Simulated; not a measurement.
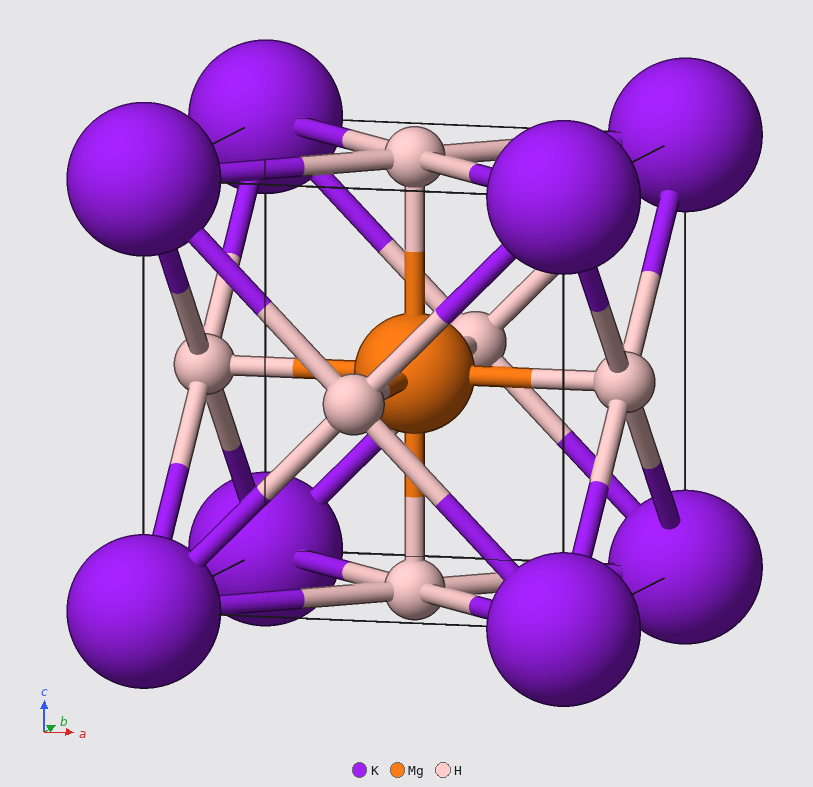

This ball-and-stick model is shown slightly off an axis. The lines enclose the conventional unit cell; boundary atoms appear with their images.

KMgH₃, cubic perovskite, space group Pm-3m (No. 221), a = 4.222 Å, b = 4.222 Å, c = 4.222 Å, α = 90.00°, β = 90.00°, γ = 90.00°. The structure was taken from a structure based on an entry of the Crystallography Open Database. The cell was then strained or its atoms displaced on purpose. A calculation with the program used it as input.

This one geometry was computed with an electronic-structure code (DFT, plane waves, PAW) at three levels of theory: HSE06, PBE and r2SCAN. It was relaxed with r2SCAN and then strained.

### How does the band gap change with the level of theory?

PBE: a gap of 2.00 eV, indirect; r2SCAN: a gap of 2.63 eV, indirect; HSE06: a gap of 2.96 eV, indirect.

### Collect the results in a table.

| level | cutoff (eV) | k-mesh of the run's cell | gap (eV) | pressure (GPa) |
| --- | --- | --- | --- | --- |
| HSE06 | 420 | 4×4×4 | 2.96 | -4.4 |
| PBE | 420 | 6×6×6 | 2.00 | -3.8 |
| r2SCAN | 500 | 6×6×6 | 2.63 | -4.6 |

Gaps are taken on the k-mesh, the band path or extra points of each run.

Wall times with 5 atoms in the input: PBE single point, 0.6 s; r2SCAN single point, 1.4 s; HSE06 single point, 10 s. They ran on 4 threads of Arm Neoverse V2. The times give a sense of scale, and aren't a controlled comparison. The hosts were shared, and the program was a development build.
